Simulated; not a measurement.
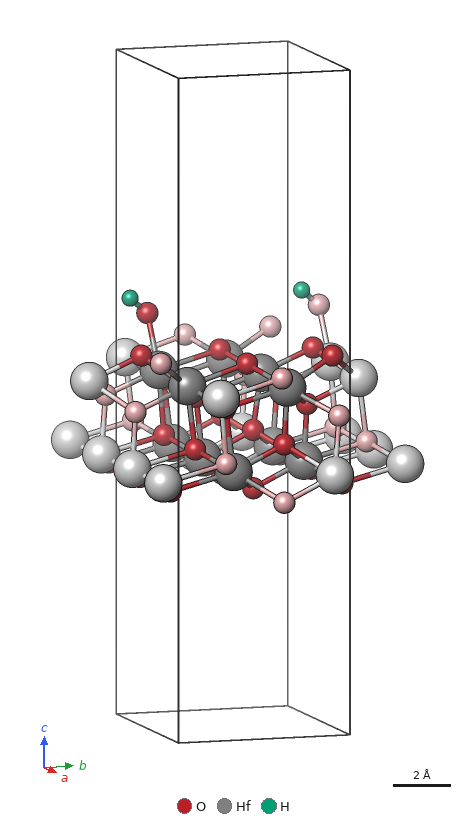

Ball-and-stick drawing of the structure, looking slightly off an axis. Lines trace the edges of the simulation cell. Outside the box, the atoms bonded to those within are drawn, in fainter colours.

Explain the picture.

- The compound is Hf$_{8}$HO$_{17}$.
- Counting shared atoms by their share gives 8 Hf, 1 H, 17 O, or 26 atoms.
- Every Hf atom has seven O at about 2.0 to 2.5 Å as neighbours. H bonds to one O at about 1.0 Å. Some metal-metal contacts may not be counted.
- The contacts within bonding distance build Hf8HO17 layers parallel to (001).

Origin of the cell: a structure based on an entry of the Materials Project, from which, or from its relaxed cell, a slab was cut and an adsorbate added. Earlier steps of the study may have refined or changed the cell and positions. A calculation with the program used it as input.

At this level of theory the cell isn't at rest (force components up to 1.5 eV/Å), so its distances can differ from those at equilibrium, the more so the softer the solid.

Cost: the PBE+D3(BJ) single point behind this (26 atoms in its input) needed 1.7 min on 8 threads of Arm Neoverse N1, with a peak memory of 5.5 GiB. The host was shared, so the time is rough. The program was a development build.
